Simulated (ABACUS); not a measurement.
Sb: geometry relaxation (part 2 of 2)

Continued. System: Sb (2 atoms in the cell). Method: Kohn-Sham DFT of a periodic cell, PBE, SSSP 1.3 efficiency PBE, no spin polarisation (ABACUS 3.10.1); cutoff 748.31 eV, 6×6×6 k-mesh, fermi-dirac of 0.05 eV. The structure derives from an entry of the Crystallography Open Database.

Geometry of the input (Å; fractional positions):
```
4.5067  0.0000  0.0000
2.4472  3.7843  0.0000
2.4472  1.3318  3.5422
Sb 0.7665  0.7665  0.7665
Sb 0.2335  0.2335  0.2335
```

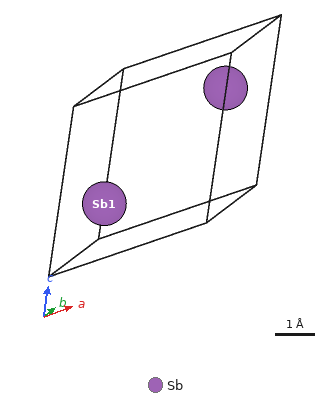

The geometry at step 5 of the log (ball-and-stick view of the reduced cell, seen slightly off an axis; atoms are numbered from 1 in the order of the input).

**The program's output, continued**
```
 Make real space PAO into reciprocal space.
       max mesh points in Pseudopotential = 771
     dq(describe PAO in reciprocal space) = 0.01
                                    max q = 894

 number of pseudo atomic orbitals for Sb is 3
WARNING: norm of atomic wavefunction # 3 of atomic type Sb is 0.999997, renormalized

 -------------------------------------------
 SELF-CONSISTENT
 -------------------------------------------
                                 init_chg = atomic

 PW ALGORITHM --------------- ION=   1  ELEC=   1--------------------------------

 Density error is 2.09341981025
                          Error Threshold = 0.01
----------------------------------------------------------
     Energy           Rydberg                 eV
----------------------------------------------------------
 E_KohnSham     -369.2790081842      -5024.2986630939
 E_Harris       -394.8747649504      -5372.5467997360
 E_Fermi        0.7907278507         10.7584043370
----------------------------------------------------------

 PW ALGORITHM --------------- ION=   1  ELEC=   2--------------------------------

 Density error is 0.0810484191248
                          Error Threshold = 0.00697806603417
----------------------------------------------------------
     Energy           Rydberg                 eV
----------------------------------------------------------
 E_KohnSham     -369.8921904346      -5032.6414356113
 E_Harris       -366.9512029185      -4992.6272476464
 E_Fermi        0.6740870747         9.1714251645
----------------------------------------------------------

 PW ALGORITHM --------------- ION=   1  ELEC=   3--------------------------------

 Density error is 0.0023203862578
                          Error Threshold = 0.000270161397083
----------------------------------------------------------
     Energy           Rydberg                 eV
----------------------------------------------------------
 E_KohnSham     -369.9059593450      -5032.8287712480
 E_Harris       -370.1575969655      -5036.2524767187
 E_Fermi        0.6850244607         9.3202359352
----------------------------------------------------------

 PW ALGORITHM --------------- ION=   1  ELEC=   4--------------------------------

 Density error is 3.51633330214e-05
                          Error Threshold = 7.73462085934e-06
----------------------------------------------------------
     Energy           Rydberg                 eV
----------------------------------------------------------
 E_KohnSham     -369.9061235827      -5032.8310058165
 E_Harris       -369.9748366832      -5033.7658955111
 E_Fermi        0.6808390374         9.2632903292
----------------------------------------------------------

 PW ALGORITHM --------------- ION=   1  ELEC=   5--------------------------------

 Density error is 2.41113017844e-06
                          Error Threshold = 1.17211110071e-07
----------------------------------------------------------
     Energy           Rydberg                 eV
----------------------------------------------------------
 E_KohnSham     -369.9061427987      -5032.8312672645
 E_Harris       -369.8866364139      -5032.5658692832
 E_Fermi        0.6805743529         9.2596891125
----------------------------------------------------------

 PW ALGORITHM --------------- ION=   1  ELEC=   6--------------------------------

 Density error is 4.94001409702e-08
                          Error Threshold = 8.03710059479e-09
----------------------------------------------------------
     Energy           Rydberg                 eV
----------------------------------------------------------
 E_KohnSham     -369.9061435275      -5032.8312771797
 E_Harris       -369.9073728963      -5032.8480036000
 E_Fermi        0.6806565138         9.2608069679
----------------------------------------------------------

 PW ALGORITHM --------------- ION=   1  ELEC=   7--------------------------------

 Density error is 2.01948035739e-09
                          Error Threshold = 1.64667136567e-10
----------------------------------------------------------
     Energy           Rydberg                 eV
----------------------------------------------------------
 E_KohnSham     -369.9061435424      -5032.8312773824
 E_KS(sigma->0) -369.9060621266      -5032.8301696636
 E_Harris       -369.9058688312      -5032.8275397449
 E_band         -26.4111102476       -359.3415898738
 E_one_elec     -173.5877933687      -2361.7830930603
 E_Hartree      102.5685657194       1395.5169294719
 E_xc           -88.0596176776       -1198.1125641167
 E_Ewald        -210.8271353840      -2868.4503342395
 E_entropy(-TS) -0.0001628316        -0.0022154378
 E_descf        0.0000000000         0.0000000000
 E_exx          0.0000000000         0.0000000000
 E_Fermi        0.6806372795         9.2605452719
----------------------------------------------------------

 charge density convergence is achieved
 final etot is -5032.8312774 eV
 EFERMI = 9.2605452719 eV

 STATE ENERGY(eV) AND OCCUPATIONS    NSPIN == 1
 1/8 kpoint (Cartesian) = 0.0000 0.0000 0.0000 (2963 pws)
       1       -20.0813     0.00925926
       2       -20.0813     0.00925926
       3       -20.0079     0.00925926
       4       -20.0079     0.00925926
       5       -19.9813     0.00925926
       6       -19.9106     0.00925926
       7       -19.9106     0.00925926
       8       -19.9042     0.00925926
       9       -19.8394     0.00925926
      10       -19.8394     0.00925926
      11       -3.00180     0.00925926
      12        4.17581     0.00925926
      13        7.36009     0.00925926
      14        7.62337     0.00925926
      15        7.62337     0.00925926
      16        11.1610    2.88056e-19
      17        11.8507    2.94203e-25
      18        11.8507    2.94203e-25
      19        14.6248    2.36408e-49

 2/8 kpoint (Cartesian) = 0.036218 -0.023659 -0.016381 (2989 pws)
       1       -20.0738      0.0555556
       2       -20.0683      0.0555556
       3       -20.0039      0.0555556
       4       -20.0001      0.0555556
       5       -19.9761      0.0555556
       6       -19.9167      0.0555556
       7       -19.9148      0.0555556
       8       -19.9094      0.0555556
       9       -19.8521      0.0555556
      10       -19.8476      0.0555556
      11       -2.71361      0.0555556
      12        3.21427      0.0555556
      13        7.37610      0.0555556
      14        7.53282      0.0555556
      15        7.89274      0.0555556
      16        10.9664    8.46686e-17
      17        11.2378    3.71710e-19
      18        11.3290    6.00601e-20
      19        13.9807    5.56800e-43

 3/8 kpoint (Cartesian) = 0.072436 -0.047318 -0.032761 (3005 pws)
       1       -20.0567      0.0555556
       2       -20.0339      0.0555556
       3       -19.9957      0.0555556
       4       -19.9800      0.0555556
       5       -19.9615      0.0555556
       6       -19.9346      0.0555556
       7       -19.9329      0.0555556
       8       -19.9166      0.0555556
       9       -19.8820      0.0555556
      10       -19.8665      0.0555556
      11       -1.87118      0.0555556
      12        1.39506      0.0555556
      13        7.36501      0.0555556
      14        7.39880      0.0555556
      15        8.42460      0.0555556
      16        9.92126    1.01353e-07
      17        10.1725    6.65567e-10
      18        10.4299    3.86857e-12
      19        14.9544    1.94165e-51

 4/8 kpoint (Cartesian) = 0.10865 -0.070976 -0.049142 (3008 pws)
       1       -20.0466      0.0277778
       2       -20.0031      0.0277778
       3       -19.9898      0.0277778
       4       -19.9663      0.0277778
       5       -19.9594      0.0277778
       6       -19.9512      0.0277778
       7       -19.9379      0.0277778
       8       -19.9264      0.0277778
       9       -19.9007      0.0277778
      10       -19.8779      0.0277778
      11      -0.832736      0.0277778
      12     -0.0378496      0.0277778
      13        7.35349      0.0277778
      14        7.43208      0.0277778
      15        9.01852      0.0275600
      16        9.08739      0.0269339
      17        9.57902    4.75001e-05
      18        10.0445    4.30564e-09
      19        16.7212    4.37797e-67

 5/8 kpoint (Cartesian) = 0.036019 0.019601 -0.032761 (2994 pws)
       1       -20.0802      0.0555556
       2       -20.0586      0.0555556
       3       -20.0057      0.0555556
       4       -19.9978      0.0555556
       5       -19.9748      0.0555556
       6       -19.9189      0.0555556
       7       -19.9161      0.0555556
       8       -19.9071      0.0555556
       9       -19.8632      0.0555556
      10       -19.8401      0.0555556
      11       -2.64331      0.0555556
      12        3.16393      0.0555556
      13        6.74008      0.0555556
      14        7.06412      0.0555556
      15        8.65676      0.0555552
      16        10.1053    2.55411e-09
      17        11.5117    1.55331e-21
      18        12.3532    7.61796e-29
      19        13.7994    2.09142e-41

 6/8 kpoint (Cartesian) = 0.072237 -0.0040574 -0.049142 (2990 pws)
       1       -20.0704       0.111111
       2       -20.0333       0.111111
       3       -19.9979       0.111111
       4       -19.9877       0.111111
       5       -19.9635       0.111111
       6       -19.9348       0.111111
       7       -19.9212       0.111111
       8       -19.9146       0.111111
       9       -19.8866       0.111111
      10       -19.8506       0.111111
      11       -2.01901       0.111111
      12        1.97361       0.111111
      13        6.32207       0.111111
      14        6.69295       0.111111
      15        7.82572       0.111111
      16        10.8599    1.42509e-15
      17        11.6517    1.89091e-22
      18        11.9401    5.90582e-25
      19        13.3854    1.65141e-37

[... levels at 2 further k points ...]

------------------------------------------------------------------------------------------
 TOTAL-FORCE (eV/Angstrom)
------------------------------------------------------------------------------------------
                       Sb1        -0.0066898445        -0.0036406216        -0.0025206533
                       Sb2         0.0066898445         0.0036406216         0.0025206533
------------------------------------------------------------------------------------------

----------------------------------------------------------------
 TOTAL-STRESS (KBAR)
----------------------------------------------------------------
         0.8269182998        -0.0381834060        -0.0264370037
        -0.0381834060         0.8763029741        -0.0143870499
        -0.0264370037        -0.0143870499         0.8871212842
----------------------------------------------------------------
 TOTAL-PRESSURE: 0.863448 KBAR

 --------------------------------------------
 !FINAL_ETOT_IS -5032.8312773824491160 eV
 --------------------------------------------
```

**File opt.log**
```
      Step          Energy          fmax
BFGS:    0    -5032.800718        0.544499
BFGS:    1    -5032.811455        0.407330
BFGS:    2    -5032.826153        0.161431
BFGS:    3    -5032.827060        0.157741
BFGS:    4    -5032.829481        0.088399
BFGS:    5    -5032.830249        0.066779
BFGS:    6    -5032.830518        0.051702
BFGS:    7    -5032.830660        0.055921
BFGS:    8    -5032.830894        0.055369
BFGS:    9    -5032.831151        0.040950
BFGS:   10    -5032.831277        0.017818
```

**Standard output**
```
ABACUS v3.10.1

               Atomic-orbital Based Ab-initio Computation at UStc

%%%%%%%%%%%%%%%%%%%%%%%%%%%%%%%%%%%%%%%%%%%%%%%%%%%%%%%%%%%%%%%%%%%%%%%%%%%%%%%%%%%%%%%%%%%%%%%%%%%%%%%%%
 Warning: the number of valence electrons in pseudopotential > 5 for Sb: [Kr] 4d10 5s2 5p3
 Pseudopotentials with additional electrons can yield (more) accurate outcomes, but may be less efficient.
 If you're confident that your chosen pseudopotential is appropriate, you can safely ignore this warning.
%%%%%%%%%%%%%%%%%%%%%%%%%%%%%%%%%%%%%%%%%%%%%%%%%%%%%%%%%%%%%%%%%%%%%%%%%%%%%%%%%%%%%%%%%%%%%%%%%%%%%%%%%

 UNIFORM GRID DIM        : 45 * 45 * 45
 UNIFORM GRID DIM(BIG)   : 60 * 60 * 60
 UNIFORM GRID DIM(DENSE) : 60 * 60 * 60
 ---------------------------------------------------------
 Self-consistent calculations for electrons
 ---------------------------------------------------------
 SPIN    KPOINTS         PROCESSORS  THREADS
 1       32              4           4
 ---------------------------------------------------------
 Use plane wave basis
 ---------------------------------------------------------
 ELEMENT NATOM       XC
 Sb      2
 ---------------------------------------------------------
 Initial plane wave basis and FFT box
 ---------------------------------------------------------
 -------------------------------------------
 SELF-CONSISTENT :
 -------------------------------------------
 START CHARGE      : atomic
 ITER       ETOT/eV          EDIFF/eV         DRHO
 DA1     -5.02430521e+03   0.00000000e+00   2.0918e+00
 DA2     -5.03264147e+03  -8.33626598e+00   8.0912e-02
 DA3     -5.03282839e+03  -1.86918062e-01   2.3200e-03
 DA4     -5.03283062e+03  -2.22791201e-03   3.5212e-05
 DA5     -5.03283088e+03  -2.63482589e-04   2.4986e-06
 DA6     -5.03283089e+03  -1.01284688e-05   4.9225e-08
 DA7     -5.03283089e+03  -1.96004434e-07   2.0991e-09
----------------------------------------------------------------
 TOTAL-STRESS (KBAR)
----------------------------------------------------------------
         2.4536215166         1.0499510950         0.7269535112
         1.0499510950         1.0956626978         0.3956089924
         0.7269535112         0.3956089924         0.7981853969
----------------------------------------------------------------
 TOTAL-PRESSURE: 1.449157 KBAR
```

**Trajectory as extended XYZ (Å, eV, eV/Å), 11 frames, from step=0 to step=10**
```
2
Lattice="4.5067 0.0000 0.0000 2.4472 3.7843 0.0000 2.4472 1.3318 3.5422" Properties=species:S:1:pos:R:3:forces:R:3 step=0 energy=-5032.80072 pressure_GPa=2.82
Sb    7.2061    3.9215    2.7152   -0.0629  -0.0342  -0.0237
Sb    2.1951    1.1946    0.8271    0.0629   0.0342   0.0237
2
Lattice="4.5231 -0.0007 -0.0005 2.4556 3.7985 -0.0005 2.4556 1.3363 3.5557" Properties=species:S:1:pos:R:3:forces:R:3 step=1 energy=-5032.81146 pressure_GPa=2.10
Sb    7.2306    3.9349    2.7244   -0.0046  -0.0025  -0.0017
Sb    2.2037    1.1993    0.8303    0.0046   0.0025   0.0017
2
Lattice="4.5737 -0.0023 -0.0016 2.4817 3.8419 -0.0016 2.4817 1.3505 3.5967" Properties=species:S:1:pos:R:3:forces:R:3 step=2 energy=-5032.82615 pressure_GPa=0.18
Sb    7.3089    3.9775    2.7539    0.1327   0.0722   0.0500
Sb    2.2280    1.2125    0.8395   -0.1327  -0.0722  -0.0500
2
Lattice="4.5805 -0.0020 -0.0014 2.4857 3.8474 -0.0014 2.4857 1.3527 3.6018" Properties=species:S:1:pos:R:3:forces:R:3 step=3 energy=-5032.82706 pressure_GPa=0.02
Sb    7.3224    3.9848    2.7590    0.1295   0.0705   0.0488
Sb    2.2295    1.2133    0.8400   -0.1295  -0.0705  -0.0488
2
Lattice="4.6004 0.0006 0.0004 2.4987 3.8627 0.0004 2.4987 1.3598 3.6155" Properties=species:S:1:pos:R:3:forces:R:3 step=4 energy=-5032.82948 pressure_GPa=-0.26
Sb    7.3679    4.0096    2.7761    0.0722   0.0393   0.0272
Sb    2.2299    1.2135    0.8402   -0.0722  -0.0393  -0.0272
2
Lattice="4.6063 0.0034 0.0024 2.5042 3.8662 0.0024 2.5042 1.3628 3.6180" Properties=species:S:1:pos:R:3:forces:R:3 step=5 energy=-5032.83025 pressure_GPa=-0.18
Sb    7.3871    4.0201    2.7834    0.0188   0.0102   0.0071
Sb    2.2276    1.2123    0.8393   -0.0188  -0.0102  -0.0071
2
Lattice="4.6067 0.0060 0.0042 2.5066 3.8651 0.0042 2.5066 1.3641 3.6164" Properties=species:S:1:pos:R:3:forces:R:3 step=6 energy=-5032.83052 pressure_GPa=-0.03
Sb    7.3936    4.0236    2.7858   -0.0104  -0.0057  -0.0039
Sb    2.2264    1.2116    0.8389    0.0104   0.0057   0.0039
2
Lattice="4.6072 0.0085 0.0059 2.5089 3.8642 0.0059 2.5089 1.3654 3.6149" Properties=species:S:1:pos:R:3:forces:R:3 step=7 energy=-5032.83066 pressure_GPa=0.06
Sb    7.3980    4.0260    2.7875   -0.0191  -0.0104  -0.0072
Sb    2.2271    1.2120    0.8391    0.0191   0.0104   0.0072
2
Lattice="4.6110 0.0140 0.0097 2.5157 3.8643 0.0097 2.5157 1.3690 3.6137" Properties=species:S:1:pos:R:3:forces:R:3 step=8 energy=-5032.83089 pressure_GPa=0.14
Sb    7.4116    4.0334    2.7926   -0.0231  -0.0125  -0.0087
Sb    2.2307    1.2139    0.8405    0.0231   0.0125   0.0087
2
Lattice="4.6202 0.0226 0.0157 2.5279 3.8674 0.0157 2.5279 1.3757 3.6145" Properties=species:S:1:pos:R:3:forces:R:3 step=9 energy=-5032.83115 pressure_GPa=0.16
Sb    7.4378    4.0477    2.8025   -0.0180  -0.0098  -0.0068
Sb    2.2381    1.2180    0.8433    0.0180   0.0098   0.0068
2
Lattice="4.6297 0.0289 0.0200 2.5383 3.8719 0.0200 2.5383 1.3814 3.6172" Properties=species:S:1:pos:R:3:forces:R:3 step=10 energy=-5032.83128 pressure_GPa=0.09
Sb    7.4615    4.0605    2.8114   -0.0067  -0.0036  -0.0025
Sb    2.2449    1.2217    0.8459    0.0067   0.0036   0.0025
```

**Key numbers**

```tsv
quantity	value
outcome	converged
space group (tolerance 0.01 Å)	R-3m (166)
electrons treated	30
free energy	−5032.8313 eV
Fermi energy	9.261 eV
gap on the k-point mesh	none (metallic)
pressure	0.09 GPa
final volume	64.32 Å³
largest force (length of the vector) at the end	0.008 eV/Å
final cell	a = 4.630 Å, b = 4.630 Å, c = 4.630 Å, α = 56.39°, β = 56.39°, γ = 56.39°
hardware	4 threads of Intel Xeon (Sapphire Rapids), 16 GiB of memory available, shared host
```
